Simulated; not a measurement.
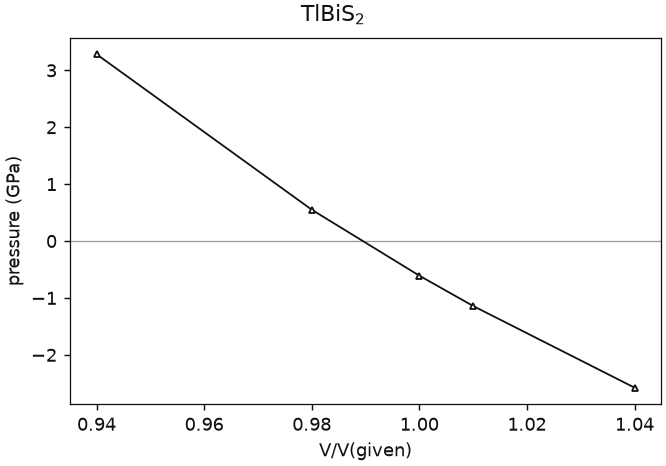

The picture above shows the pressure against V/V(given) for TlBiS₂, space group R-3m (No. 166).

Cell as given: a = 7.666 Å, b = 7.666 Å, c = 7.666 Å, α = 31.05°, β = 31.05°, γ = 31.05°; 4 atoms.

Method: periodic Kohn-Sham DFT of a crystal at fixed atoms, scaled to the stated factor times the given cell; pressure positive in compression. Level: PBEsol, no spin-orbit coupling.

method frozen-core PAW; relativity scalar; k mesh 8×8×8; occupations Fermi–Dirac; smearing width 0.03 eV; wave cutoff 420 eV; PAW set soft_2.

V(given) is 26.59 Å³/atom.

Give the values behind the plot as a table.

| V/V(given) | pressure (GPa) |
| --- | --- |
| 0.94 | 3.283 |
| 0.98 | 0.551 |
| 1.00 | −0.608 |
| 1.01 | −1.141 |
| 1.04 | −2.576 |

Note: PAW files made with PBE; field gradient without spin-orbit coupling on heavy atoms; no spin-orbit coupling on heavy atoms; small gap, it may come from the mesh; the atomic fractions, and in a volume scan the shape, are frozen while scaling, which makes layered, chain and framework solids too stiff.

Time and hardware: 5 timed runs behind this (inputs of 4 atoms) needed 12 to 40 s of wall time each (median 13 s), on one thread of Arm Neoverse V2. Launch command: `dft run input.yaml --threads 1 --pin off --max-ram 4096MiB --backend cpu --events-out ev --progress --plain --runs-dir out`. The hosts were shared with other jobs. The program was a development build.
